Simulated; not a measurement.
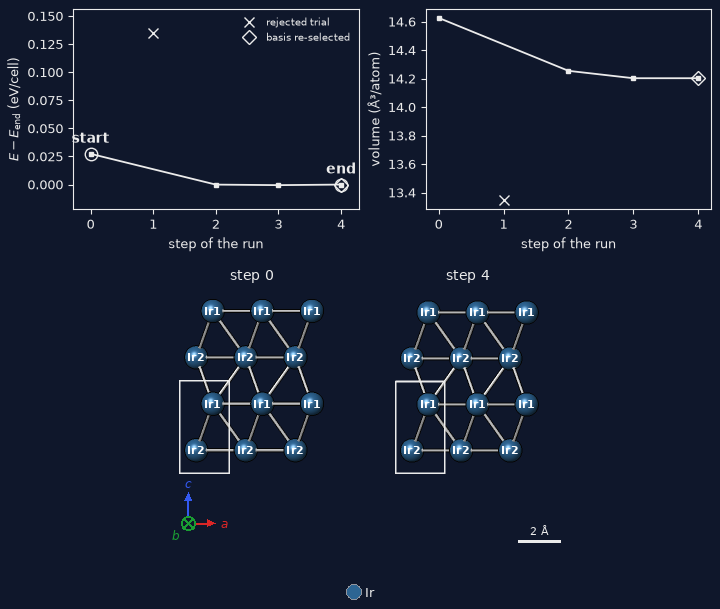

First and last geometry of a relaxation of crystalline Ir (set up in P6_3/mmc) (coarse preliminary run), with the history of the run. Style: ball-and-stick. Shown: the cell of the calculation, repeated 3 × 1 × 2 with one cell outlined, along the b axis.

Level of theory: DFT PBE+D3(BJ), scalar-relativistic, plane waves, PAW. Set-up: plane-wave cutoff 420 eV; k-point mesh 9 × 9 × 4; occupations gaussian; smearing width 0.1 eV; no spin polarisation; cell and atoms relaxed; force threshold 0.05 eV/Å; at most 80 steps.

### Read the history and describe the run.

It converged. Over 2 accepted moves (4 points after the start) the energy falls by 27.4 meV per cell of the calculation. All forces vanish by symmetry, so only the cell relaxes. Pressure: −10.10 GPa at the start and 0.05 GPa at the end. The line search rejected the trial step at point 1 of the run, counted from 0. The SCF was repeated once at an unchanged geometry on a basis and grid sized afresh for the cell, which shifted the energy by 0.5 meV per cell of the calculation at most. No atom moves by more than 0.005 Å relative to the cell. The volume changes by −2.9 %, with a = b 2.751 → 2.724 Å (−1.0 %), c 4.462 → 4.420 Å (−0.9 %). Near-neighbour distances that change, for instance: Ir1–Ir1 2.751 → 2.724 Å, Ir1–Ir2 2.739 → 2.713 Å. The space group stays P6_3/mmc (No. 194). The run took roughly 5 core-seconds on a shared host.
